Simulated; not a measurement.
System: HgS (space group Fm-3m).

How it was computed, with an electronic-structure code: plane-wave DFT, no spin polarisation; energies at scaled volumes of the given cell, shape and fractions fixed, counted from the fit's minimum, third-order Birch-Murnaghan fit. All runs: no spin polarisation.

- k mesh: 8×8×8
- occupations: Fermi–Dirac
- smearing width: 0.05 eV

Settings that differ: PBE + D4: density cutoff 1680 eV, wave cutoff 420 eV, potentials built-in PAW; BPBE: density cutoff 1680 eV, wave cutoff 420 eV, potentials built-in PAW; revPBE: density cutoff 1680 eV, wave cutoff 420 eV, potentials built-in PAW; BLYP + D3(BJ): density cutoff 1680 eV, wave cutoff 420 eV, potentials built-in PAW; PBE: density cutoff 3480 eV, wave cutoff 870 eV, potentials JTH PAW.

Predict the pressure against volume, with one curve for each functional. The cases: PBE + D4; BPBE; revPBE; BLYP + D3(BJ); PBE.

The fitted equilibrium volumes, smallest first, are PBE + D4 20.686, BLYP + D3(BJ) 21.244, BPBE 21.471, PBE 21.581, revPBE 22.157 Å³/atom. The fitted bulk moduli, smallest first, are revPBE 59.4, PBE 67.1, BPBE 67.8, BLYP + D3(BJ) 71.1, PBE + D4 76.4 GPa. For PBE + D4, the pressure falls from 0.98 GPa at volume 20.43 Å³/atom to −6.24 GPa at 23.04 Å³/atom, and changes sign near 20.69 Å³/atom. For BPBE, the pressure falls from 3.83 GPa at volume 20.43 Å³/atom to −3.98 GPa at 23.04 Å³/atom, and changes sign near 21.48 Å³/atom. For revPBE, the pressure falls from 5.95 GPa at volume 20.43 Å³/atom to −2.09 GPa at 23.04 Å³/atom, and changes sign near 22.16 Å³/atom.

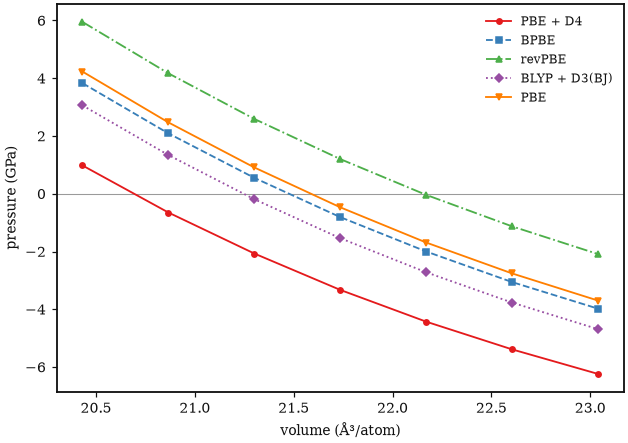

Keep in mind: the functional was run on potentials made for another functional (BPBE, revPBE, BLYP + D3(BJ)); spin-orbit coupling left out, heavy elements.

Cost: 40 timed runs behind this (inputs of 2 atoms) took 0.79 to 12 s of wall time each (median 1.1 s), on 2 threads of Arm Neoverse V1. For example: PBE+D4 single point (7 runs), 0.79 to 1 s each; BPBE single point (7 runs), 0.82 to 1.1 s each; PBE single point (7 runs), 1.6 to 2.1 s each; PBE+D4 equation of state, 5.8 s; BLYP+D3(BJ) equation of state, 7 s; PBE equation of state, 12 s. The times give a sense of scale, and aren't a controlled comparison. The hosts were shared, so the times are rough. The program was a development build.
